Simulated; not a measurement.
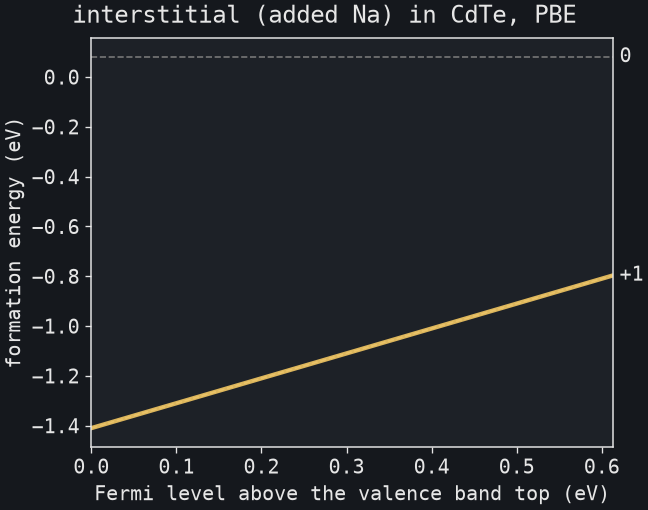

Formation energy of each charge state against the Fermi level for interstitial (added Na) in CdTe. The thick line follows the lowest charge state; the axis spans the host's computed gap.

Of the charges run, +1 is the lowest at every Fermi level in the gap, so no transition level between them lies inside it. Of the charges run, the lowest is +1 at the valence band top, +1 at mid-gap and +1 at the conduction band bottom, 0.61 eV higher. With the Fermi level at mid-gap the formation energy is −1.1 eV against the elements' standard states.

Calculation: charge states of a point defect in a periodic supercell, each relaxed, energies over the elements' standard states with the Fermi level at the host's valence band top, point-charge and potential alignment terms added, no band filling term, levels over that top; plane waves with PAW datasets; energies extrapolated to zero smearing. Level: PBE, allowed.

host atoms in supercell 36; wave cutoff 420 eV; k mesh 2×2×2; occupations Gaussian; smearing width 0.01 eV; k shift (0.5, 0.5, 0.5) (mesh steps); start displacement 0.06 Å; defect kind interstitial; added element Na; defect place (0, 0, 0.1875) (fraction of the host cell vector); host gap 0.613 eV; static dielectric xx yy zz (11.86, 11.86, 12.45).

Structure:
```
CELL_PARAMETERS angstrom
4.67670 0.00000 0.00000
-2.33840 4.05020 0.00000
0.00000 0.00000 7.66550
ATOMIC_POSITIONS crystal
Cd 0.33333 0.66667 0.00020
Cd 0.66667 0.33333 0.50020
Te 0.33333 0.66667 0.37480
Te 0.66667 0.33333 0.87480
```

Limits of the calculation: a crossing between the sampled k points may be missed; bands overlap; charged cell in a neutralising background; coarse k mesh; random start near the defect, other minima possible; small supercell; starting moments lost.

Wall times: PBE single point (36 atoms), 63 s on 4 threads of Arm Neoverse V2; PBE relaxation (2 runs, 37 atoms), 7.1 to 15 min each on 4 threads of virtual AMD Turin (Zen 5). Launch command: `dft run input.yaml --threads 4 --pin off --max-ram 10240MiB --backend cpu --events-out ev --progress --plain --runs-dir out`. This isn't a like-for-like benchmark. The machines were shared, and the program was a development build.
